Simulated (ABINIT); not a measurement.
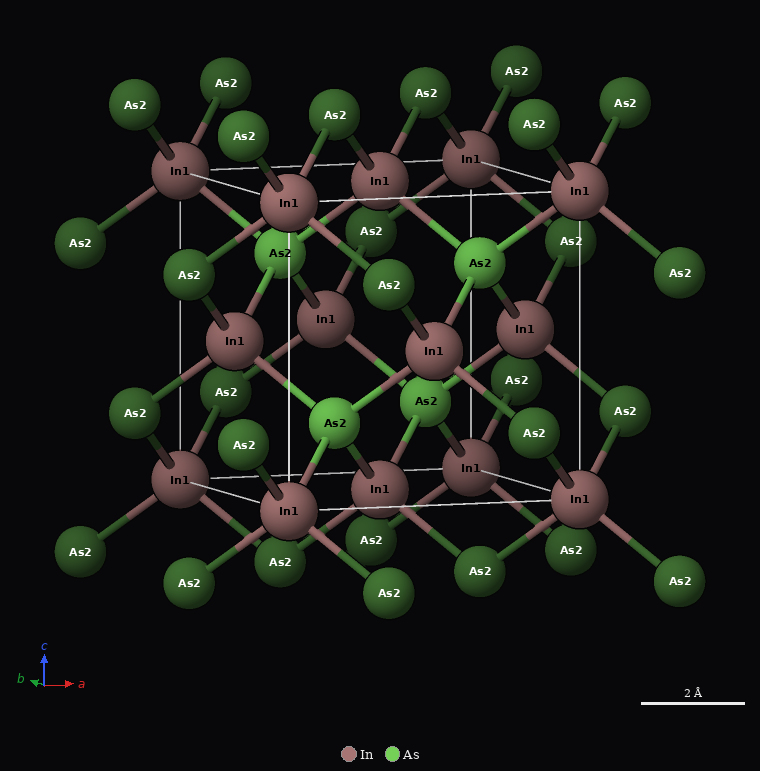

Fig. 1: The input geometry (ball-and-stick view of the cell 4 times as large as that of the calculation, set on its symmetry axes, seen slightly off an axis; neighbours outside the cell are drawn fainter; atoms are numbered from 1 in the order of the input). Near neighbours in the crystal (not all of them lie inside the picture): In has 4 As at 2.61 Å; As has 4 In at 2.61 Å.

# Phonon bands calculation, with input and output: InAs (part 1 of 4)

InAs (F-43m, 2 atoms in the cell), computed with Kohn-Sham DFT of a periodic cell, PBEsol, JTH PAW PBE v2.0, no spin polarisation (ABINIT 10.8.3).

The structure derives from an entry of the Crystallography Open Database.

### Input
```
ndtset 4

pp_dirpath "./"
pseudos "In.GGA_PBE-JTH.xml, As.GGA_PBE-JTH.xml"

acell 4.2680965312 4.2680965312 4.2680965312 Angstrom
rprim
     0.0000000000     0.7071067812     0.7071067812
     0.7071067812     0.0000000000     0.7071067812
     0.7071067812     0.7071067812     0.0000000000
ntypat 2
znucl 49 33
natom 2
typat 1 2
xred
            0.0            0.0            0.0
            3/4            3/4            3/4

ecut 12.0
pawecutdg 24.0

ngkpt 4 4 4
nshiftk 1
shiftk 0.0 0.0 0.0

ixc -116133

nband 21
occopt 3
tsmear 0.05 eV

nstep 80

prteig 0
prtebands 0
prtwf 0
prtden 0
prtpot 0

kptopt1 1
tolvrs1 1.0e-15
prtwf1 1
tolwfr1 1.0e-17
nbdbuf1 3

rfphon2 1
rfatpol2 1 2
rfdir2 1 1 1
getwfk2 1
kptopt2 2
nqpt2 1
qpt2 0.0 0.0 0.0
tolvrs2 1.0e-8

rfphon3 1
rfatpol3 1 2
rfdir3 1 1 1
getwfk3 1
kptopt3 3
nqpt3 1
qpt3 1/2 0.0 0.0
tolvrs3 1.0e-8

rfphon4 1
rfatpol4 1 2
rfdir4 1 1 1
getwfk4 1
kptopt4 3
nqpt4 1
qpt4 1/2 1/2 0.0
tolvrs4 1.0e-8
```

### File mrgddb.in
```
merged_DDB
InAs
4
runo_DS1_DDB
runo_DS2_DDB
runo_DS3_DDB
runo_DS4_DDB
```

### File anaddb.abi
```
ddb_filepath "merged_DDB"
output_file "anaddb.abo"
outdata_prefix "ana"
asr 2
chneut 0
dipdip 0
dieflag 0
enunit 0
ifcflag 1
brav 1
ngqpt 2 2 2
nqshft 1
q1shft 0.0 0.0 0.0
nqpath 10
ndivsm 6
qpath
     0.0000000000     0.0000000000     0.0000000000
     0.5000000000     0.0000000000     0.5000000000
     0.5000000000     0.2500000000     0.7500000000
     0.3750000000     0.3750000000     0.7500000000
     0.0000000000     0.0000000000     0.0000000000
     0.5000000000     0.5000000000     0.5000000000
     0.6250000000     0.2500000000     0.6250000000
     0.5000000000     0.2500000000     0.7500000000
     0.5000000000     0.5000000000     0.5000000000
     0.3750000000     0.3750000000     0.7500000000
prtdos 2
ng2qpt 20 20 20
dosdeltae 2.0e-5
```

Run on 1 thread of Arm Neoverse V2, 24 GiB of memory available, shared host.

Launch command:
```bash
abinit run.abi > log 2>&1
mrgddb < mrgddb.in > mrgddb.log 2>&1
anaddb anaddb.abi > anaddb.log 2>&1
```

### Log
```
.Version 10.8.3 of ABINIT
 DATASET    1 : space group F-4 3 m (#216); Bravais cF (face-center cubic)
================================================================================
 Values of the parameters that define the memory need for DATASET  1.
     intxc =       0    ionmov =       0      iscf =      17    lmnmax =      18
     lnmax =       6     mgfft =      27  mpssoang =       3    mqgrid =    3001
     natom =       2  nloc_mem =       2    nspden =       1   nspinor =       1
    nsppol =       1      nsym =      24    n1xccc =       1    ntypat =       2
    occopt =       3   xclevel =       2
       mpw =         745          nfft =       19683          nkpt =           8
 PAW method is used; the additional fine FFT grid is defined by:
   mgfftf=        36    nfftf =     46656
================================================================================
================================================================================

 DATASET    2 : space group F-4 3 m (#216); Bravais cF (face-center cubic)
================================================================================
 Values of the parameters that define the memory need for DATASET  2 (RF).
     intxc =       0      iscf =       7    lmnmax =      18     lnmax =       6
     mgfft =      27  mpssoang =       3    mqgrid =    3001     natom =       2
  nloc_mem =       2    nspden =       1   nspinor =       1    nsppol =       1
      nsym =      24    n1xccc =       1    ntypat =       2    occopt =       3
   xclevel =       2
      nfft =       19683          nkpt =          36
================================================================================
================================================================================

 DATASET    3 : space group F-4 3 m (#216); Bravais cF (face-center cubic)
================================================================================
 Values of the parameters that define the memory need for DATASET  3 (RF).
     intxc =       0      iscf =       7    lmnmax =      18     lnmax =       6
     mgfft =      30  mpssoang =       3    mqgrid =    3001     natom =       2
  nloc_mem =       2    nspden =       1   nspinor =       1    nsppol =       1
      nsym =      24    n1xccc =       1    ntypat =       2    occopt =       3
   xclevel =       2
      nfft =       27000          nkpt =          64
================================================================================
================================================================================

 DATASET    4 : space group F-4 3 m (#216); Bravais cF (face-center cubic)
================================================================================
 Values of the parameters that define the memory need for DATASET  4 (RF).
     intxc =       0      iscf =       7    lmnmax =      18     lnmax =       6
     mgfft =      30  mpssoang =       3    mqgrid =    3001     natom =       2
  nloc_mem =       2    nspden =       1   nspinor =       1    nsppol =       1
      nsym =      24    n1xccc =       1    ntypat =       2    occopt =       3
   xclevel =       2
      nfft =       27000          nkpt =          64
================================================================================
================================================================================

--------------------------------------------------------------------------------
------------- Echo of variables that govern the present computation ------------
--------------------------------------------------------------------------------
 -outvars: echo values of preprocessed input variables --------
            acell      8.0655335229E+00  8.0655335229E+00  8.0655335229E+00 Bohr
              amu      1.14820000E+02  7.49215900E+01
             ecut      1.20000000E+01 Hartree
           getwfk1          0
           getwfk2          1
           getwfk3          1
           getwfk4          1
             iscf1         17
             iscf2          7
             iscf3          7
             iscf4          7
                       outvar_i_n : Printing only first  50 k-points.
              ixc     -116133
           jdtset        1    2    3    4
                       outvar_i_n : Printing only first  50 k-points.
           kptopt1          1
           kptopt2          2
           kptopt3          3
           kptopt4          3
         kptrlatt        4    0    0      0    4    0      0    0    4
          kptrlen      3.22621341E+01
            natom           2
            nband1         21
            nband2         21
            nband3         21
            nband4         21
           nbdbuf1          3
           nbdbuf2          2
           nbdbuf3          2
           nbdbuf4          2
           ndtset           4
            ngfft1         27      27      27
            ngfft2         27      27      27
            ngfft3         30      30      30
            ngfft4         30      30      30
          ngfftdg1         36      36      36
          ngfftdg2         36      36      36
          ngfftdg3         40      40      40
          ngfftdg4         40      40      40
             nkpt1          8
             nkpt2         36
             nkpt3         64
             nkpt4         64
             nqpt1          0
             nqpt2          1
             nqpt3          1
             nqpt4          1
            nstep          80
             nsym          24
           ntypat           2
                       prtocc : prtvol=0, do not print more k-points.
                       prtocc : prtvol=0, do not print more k-points.
           occopt           3
        optdriver1          0
        optdriver2          1
        optdriver3          1
        optdriver4          1
        pawecutdg      2.40000000E+01 Hartree
         pawxcdev           0
           prtden           0
        prtebands           0
           prteig           0
            prtwf1          1
            prtwf2          0
            prtwf3          0
            prtwf4          0
              qpt1     0.00000000E+00  0.00000000E+00  0.00000000E+00
              qpt2     0.00000000E+00  0.00000000E+00  0.00000000E+00
              qpt3     5.00000000E-01  0.00000000E+00  0.00000000E+00
              qpt4     5.00000000E-01  5.00000000E-01  0.00000000E+00
           rfphon1          0
           rfphon2          1
           rfphon3          1
           rfphon4          1
            rprim      0.0000000000E+00  7.0710678120E-01  7.0710678120E-01
                       7.0710678120E-01  0.0000000000E+00  7.0710678120E-01
                       7.0710678120E-01  7.0710678120E-01  0.0000000000E+00
          spgroup         216
           tolvrs1     1.00000000E-15
           tolvrs2     1.00000000E-08
           tolvrs3     1.00000000E-08
           tolvrs4     1.00000000E-08
           tolwfr1     1.00000000E-17
           tolwfr2     0.00000000E+00
           tolwfr3     0.00000000E+00
           tolwfr4     0.00000000E+00
           tsmear      1.83746611E-03 Hartree
            typat      1  2
           useylm           1
                       outvars : Printing only first  50 k-points.
           xangst      0.0000000000E+00  0.0000000000E+00  0.0000000000E+00
                       4.5270000000E+00  4.5270000000E+00  4.5270000000E+00
            xcart      0.0000000000E+00  0.0000000000E+00  0.0000000000E+00
                       8.5547901721E+00  8.5547901721E+00  8.5547901721E+00
             xred      0.0000000000E+00  0.0000000000E+00  0.0000000000E+00
                       7.5000000000E-01  7.5000000000E-01  7.5000000000E-01
            znucl       49.00000   33.00000

================================================================================

 chkinp: Checking input parameters for consistency, jdtset=   1.

 chkinp: Checking input parameters for consistency, jdtset=   2.

 chkinp: Checking input parameters for consistency, jdtset=   3.

 chkinp: Checking input parameters for consistency, jdtset=   4.

================================================================================
== DATASET  1 ==================================================================

--- !DatasetInfo
iteration_state: {dtset: 1, }
dimensions: {natom: 2, nkpt: 8, mband: 21, nsppol: 1, nspinor: 1, nspden: 1, mpw: 745, }
cutoff_energies: {ecut:  12.0, pawecutdg:  24.0, }
electrons: {nelect:   2.80000000E+01, charge:   0.00000000E+00, occopt:   3.00000000E+00, tsmear:   1.83746611E-03, }
meta: {optdriver: 0, ionmov: 0, optcell: 0, iscf: 17, paral_kgb: 0, }
...

 Real(R)+Recip(G) space primitive vectors, cartesian coordinates (Bohr,Bohr^-1):
 R(1)=  0.0000000  5.7031934  5.7031934  G(1)= -0.0876702  0.0876702  0.0876702
 R(2)=  5.7031934  0.0000000  5.7031934  G(2)=  0.0876702 -0.0876702  0.0876702
 R(3)=  5.7031934  5.7031934  0.0000000  G(3)=  0.0876702  0.0876702 -0.0876702
 Unit cell volume ucvol=  3.7100888E+02 bohr^3
 Angles (23,13,12)=  6.00000000E+01  6.00000000E+01  6.00000000E+01 degrees

 Coarse grid specifications (used for wave-functions):

 getcut: wavevector=  0.0000  0.0000  0.0000  ngfft=  27  27  27
         ecut(hartree)=     12.000   => boxcut(ratio)=   2.07027

 Fine grid specifications (used for densities):

 getcut: wavevector=  0.0000  0.0000  0.0000  ngfft=  36  36  36
         ecut(hartree)=     24.000   => boxcut(ratio)=   2.02394

--- Pseudopotential description ------------------------------------------------
- pspini: atom type   1  psp file is ./In.GGA_PBE-JTH.xml
 Pseudopotential format is: paw10
 basis_size (lnmax)=  6 (lmn_size= 18), orbitals=   0   0   1   1   2   2
 Spheres core radius: rc_sph= 2.50644782
 Shapefunction is BESSEL type: shapef(r,l)=aa(1,l)*jl(q(1,l)*r)+aa(2,l)*jl(q(2,l)*r)
 Radius for shape functions =  1.40569481
 Compensation charge density is not taken into account in XC energy/potential

- pspini: atom type   2  psp file is ./As.GGA_PBE-JTH.xml
 Pseudopotential format is: paw10
 basis_size (lnmax)=  6 (lmn_size= 18), orbitals=   0   0   1   1   2   2
 Spheres core radius: rc_sph= 2.10391912
 Shapefunction is BESSEL type: shapef(r,l)=aa(1,l)*jl(q(1,l)*r)+aa(2,l)*jl(q(2,l)*r)
 Radius for shape functions =  1.70360438
 Compensation charge density is not taken into account in XC energy/potential

   1.37430372E+03                                ecore*ucvol(ha*bohr**3)
--------------------------------------------------------------------------------

================================================================================

--- !BeginCycle
iteration_state: {dtset: 1, }
solver: {iscf: 17, nstep: 80, nline: 4, wfoptalg: 10, }
tolerances: {tolwfr: 1.00E-17, tolvrs: 1.00E-15, }
...

     iter   Etot(hartree)      deltaE(h)  residm     nres2
 ETOT  1  -171.48132749573    -1.715E+02 2.994E-01 1.946E+00
 ETOT  2  -171.88296347959    -4.016E-01 1.044E-03 6.652E-01
 ETOT  3  -171.88163003877     1.333E-03 9.722E-05 1.409E-01
 ETOT  4  -171.88114311783     4.869E-04 1.344E-05 6.713E-03
 ETOT  5  -171.88119857408    -5.546E-05 9.554E-07 4.409E-04
 ETOT  6  -171.88121063090    -1.206E-05 5.882E-07 1.508E-04
 ETOT  7  -171.88121218168    -1.551E-06 7.006E-08 9.129E-06
 ETOT  8  -171.88121227401    -9.233E-08 4.821E-09 2.060E-07
 ETOT  9  -171.88121228358    -9.571E-09 3.630E-10 2.855E-08
 ETOT 10  -171.88121228401    -4.256E-10 1.409E-11 3.940E-09
 ETOT 11  -171.88121228402    -1.393E-11 3.785E-12 8.658E-11
 ETOT 12  -171.88121228404    -1.421E-11 1.760E-13 3.604E-11
 ETOT 13  -171.88121228404    -7.788E-12 3.517E-14 4.802E-12
 ETOT 14  -171.88121228405    -2.018E-12 3.274E-15 4.981E-13
 ETOT 15  -171.88121228405    -1.052E-12 5.152E-16 3.341E-14
 ETOT 16  -171.88121228405     3.695E-13 2.125E-17 3.889E-15
 ETOT 17  -171.88121228405     5.400E-13 9.991E-18 2.149E-16

 At SCF step   17  max residual=  9.99E-18 < tolwfr=  1.00E-17 AND nres2   =  2.15E-16 < tolvrs=  1.00E-15 =>converged.

 Cartesian components of stress tensor (hartree/bohr^3)
  sigma(1 1)=  2.03990354E-04  sigma(3 2)=  0.00000000E+00
  sigma(2 2)=  2.03990354E-04  sigma(3 1)=  0.00000000E+00
  sigma(3 3)=  2.03990354E-04  sigma(2 1)=  0.00000000E+00

--- !ResultsGS
iteration_state: {dtset: 1, }
comment   : Summary of ground state results
lattice_vectors:
- [  0.0000000,   5.7031934,   5.7031934, ]
- [  5.7031934,   0.0000000,   5.7031934, ]
- [  5.7031934,   5.7031934,   0.0000000, ]
lattice_lengths: [   8.06553,    8.06553,    8.06553, ]
lattice_angles: [ 60.000,  60.000,  60.000, ] # degrees, (23, 13, 12)
lattice_volume:   3.7100888E+02
convergence: {deltae:  5.400E-13, res2:  2.149E-16, residm:  9.991E-18, diffor: null, }
etotal    :  -1.71881212E+02
entropy   :   0.00000000E+00
fermie    :   1.49871215E-01
cartesian_stress_tensor: # hartree/bohr^3
- [  2.03990354E-04,   0.00000000E+00,   0.00000000E+00, ]
- [  0.00000000E+00,   2.03990354E-04,   0.00000000E+00, ]
- [  0.00000000E+00,   0.00000000E+00,   2.03990354E-04, ]
pressure_GPa:  -6.0016E+00
xred      :
- [  0.0000E+00,   0.0000E+00,   0.0000E+00, In]
- [  7.5000E-01,   7.5000E-01,   7.5000E-01, As]
cartesian_forces: # hartree/bohr
- [  1.84425542E-31,   1.84425542E-31,  -5.53276625E-31, ]
- [ -1.84425542E-31,  -1.84425542E-31,   5.53276625E-31, ]
force_length_stats: {min:   6.11670323E-31, max:   6.11670323E-31, mean:   6.11670323E-31, }
...

 Integrated electronic density in atomic spheres:
 ------------------------------------------------
 Atom  Sphere_radius  Integrated_density
    1        2.50645         11.25323246
    2        2.10392         12.70047920

================================================================================

 ----iterations are completed or convergence reached----

 Mean square residual over all n,k,spin=   51.278E-19; max=  99.909E-19
 reduced coordinates (array xred) for    2 atoms
       0.000000000000      0.000000000000      0.000000000000
       0.750000000000      0.750000000000      0.750000000000
 rms dE/dt=  2.9750E-30; max dE/dt=  4.2073E-30; dE/dt below (all hartree)
    1       0.000000000000      0.000000000000     -0.000000000000
    2       0.000000000000      0.000000000000      0.000000000000

 cartesian coordinates (angstrom) at end:
    1      0.00000000000000     0.00000000000000     0.00000000000000
    2      4.52700000004158     4.52700000004158     4.52700000004158

 cartesian forces (hartree/bohr) at end:
    1      0.00000000000000     0.00000000000000    -0.00000000000000
    2     -0.00000000000000    -0.00000000000000     0.00000000000000
 frms,max,avg= 3.5314803E-31 5.5327662E-31   0.000E+00  0.000E+00  0.000E+00 h/b
```

Cost: the ABINIT run behind this needed 8.7 min of wall time on one thread of Arm Neoverse V2. The machine was shared with other jobs, which can slow a run.
